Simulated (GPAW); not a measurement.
System: BP (space group F-43m).

Calculation (GPAW 26.7.0): PAW DFT in plane waves, on a grid or in atomic orbitals, no spin polarisation; energies at scaled volumes of the given cell, shape and fractions fixed, counted from the fit's minimum, third-order Birch-Murnaghan fit. All runs: no spin polarisation.

```tsv
setting	value
k mesh	10×10×10
occupations	Fermi–Dirac
smearing width	0.05 eV
potentials	GPAW PAW data sets (gpaw data 1.2.1)
wave cutoff	800 eV
```

Describe the result: the energy against volume, with one curve for each functional. The cases: RPBE + D3; optB88-vdW.

The fitted equilibrium volumes, smallest first, are RPBE + D3 11.731, optB88-vdW 11.845 Å³/atom. The fitted bulk moduli, smallest first, are optB88-vdW 159.8, RPBE + D3 161.9 GPa.

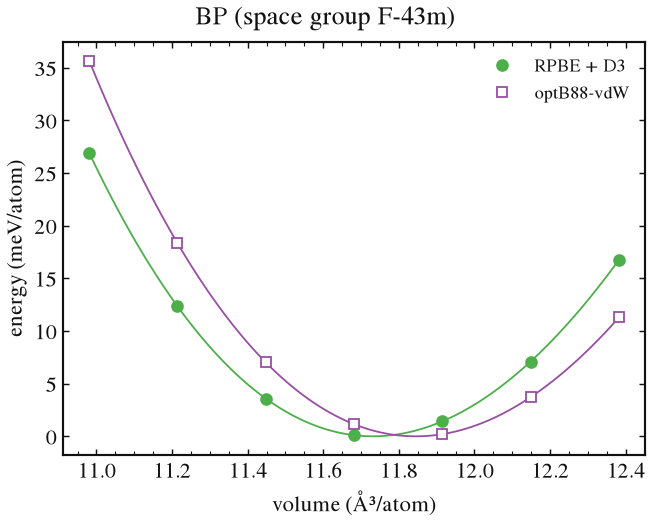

Wall times with 2 atoms in the input: optB88-vdW equation of state, 49 s; RPBE+D3 equation of state, 56 s. They ran on one thread of Intel Xeon 6975P-C (Granite Rapids). This isn't a like-for-like benchmark. The hosts were shared, so the times are rough.
